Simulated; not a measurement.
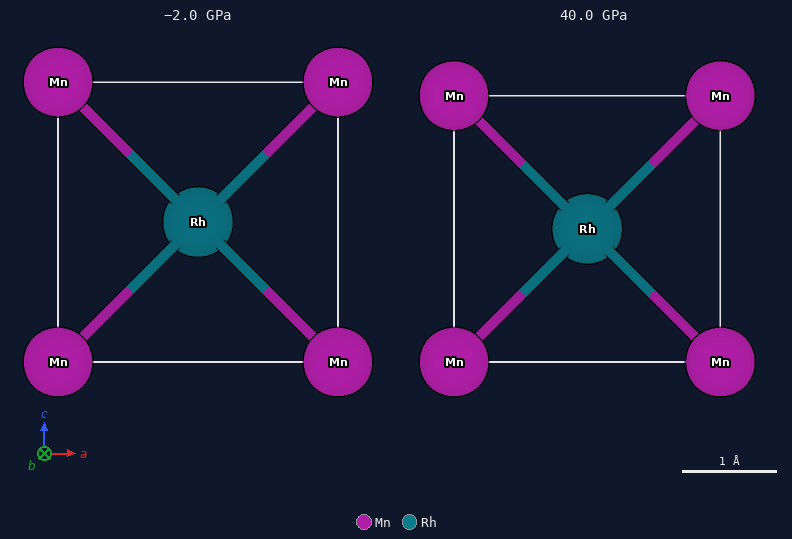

Solid MnRh (set up in Pm-3m), relaxed (cell and atoms) at several target pressures. The picture shows the first and the last member. The picture is a ball-and-stick view of the cell of the calculation, seen along the b axis.

Computed with an electronic-structure code: DFT PBEsol, scalar-relativistic, plane waves, PAW. Set-up: plane-wave cutoff 420 eV; k-point mesh 14 × 14 × 14; occupations gaussian; smearing width 0.1 eV; collinear spin; cell and atoms relaxed; force threshold 0.008 eV/Å.

| pressure (GPa) | volume (Å³/atom) | a (Å) |
| --- | --- | --- |
| −2.0 | 13.467 | 2.998 |
| 0.0 | 13.334 | 2.988 |
| 2.0 | ? | ? |
| 5.0 | 13.030 | 2.965 |
| 10.0 | 12.767 | 2.945 |
| 20.0 | 12.311 | 2.909 |
| 40.0 | 11.601 | 2.852 |

### One row is withheld. What does the calculation give there?

Murnaghan's form V = V₀(1 + B′P/B₀)^(−1/B′), with V₀ = 13.334 Å³ from the row at zero pressure, fits the other rows with B₀ = 209 GPa and B′ = 4.38 (largest miss 0.004 Å³). At 2.0 GPa it gives 13.334 × (1 + 4.38 × 2.0/209)^(−1/4.38) = 13.210 Å³ per atom. The calculation gives 13.206 Å³/atom (a = 2.978 Å). The estimate is 0.004 Å³/atom too high. From the first member to the last: Mn–Rh 2.596 → 2.470 Å.

The whole series:

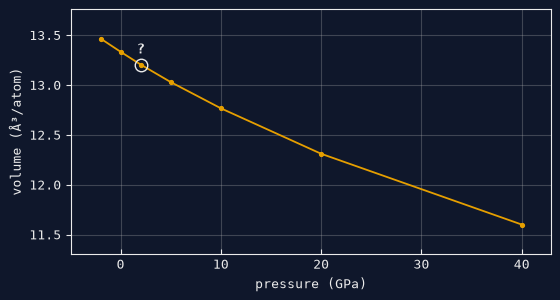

The cells carry a magnetic moment (3.9 to 3.7 μB per cell, summed over the sites, first to last member); only the order that this cell allows was tried.

Timing: 7 of the runs behind this (inputs of 2 atoms) took 26 to 40 s of wall time each (median 31 s), on one thread of Arm Neoverse V2 (where recorded). Among them: PBEsol cell relaxation, 27 s. Some hosts were shared with other jobs. The program was a development build.
